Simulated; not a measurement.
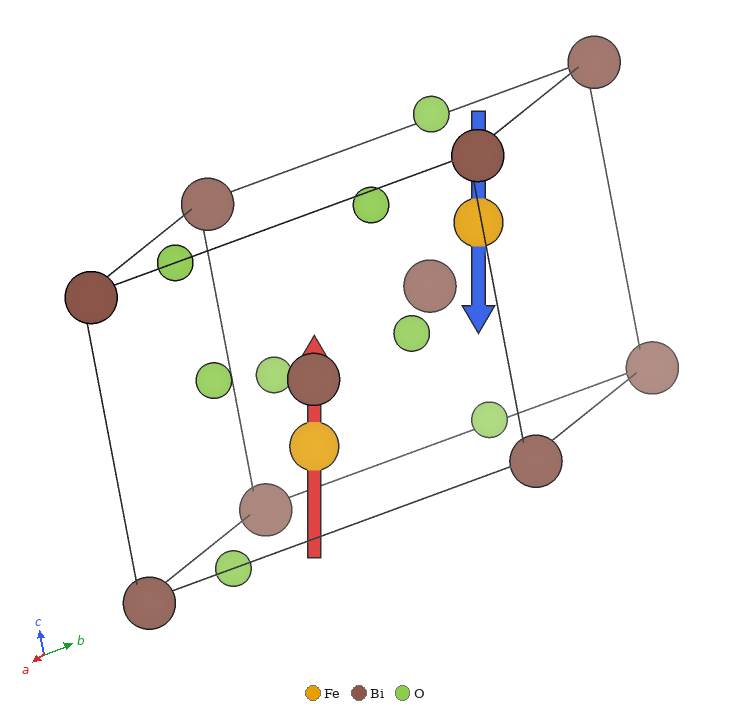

Figure: spheres-only view slightly off an axis. The simulation cell is drawn as a box. Arrows are the site magnetic moments above 0.25 μB (those induced on non-metal atoms are left out); longer means larger, and red and blue are up and down (without spin-orbit coupling the axis itself is arbitrary).

This is the state reached for FeBiO$_{3}$. Setup: DFT PBEsol, scalar-relativistic, plane waves, PAW; a kinetic-energy cutoff of 420 eV, a 9×9×8 k-point mesh, Gaussian smearing of 0.1 eV, collinear spins.

**Read the magnetic state from the picture.**

Antiferromagnetic (within this cell). Site moments: 1 Fe +3.4 μB and 1 Fe −3.4 μB. The net spin moment of the whole cell is 0.0 μB.

The starting point was a structure based on an entry of the Crystallography Open Database. Earlier steps of the study, as a rule a relaxation of our own, may have changed the cell and positions, so they can lie some per cent off the listed ones. The program was used for an electronic-structure calculation on it.

At this level of theory the run's own cell isn't at rest (compressed, at 6 GPa and forces up to 1.3 eV/Å), so its distances can differ from those at equilibrium, the more so the softer the solid, and its magnetic state may change on relaxation.

Timing: the PBEsol single point behind this (10 atoms in its input) took 3.2 min on 4 threads of Intel Xeon 6975P-C (Granite Rapids), with a peak memory of 4.3 GiB. The command was `dft run input.yaml --threads 4 --pin off --max-ram 10240MiB --backend cpu --events-out ev --progress --plain --runs-dir out`. The host was shared, so the time is rough. The program was a development build.
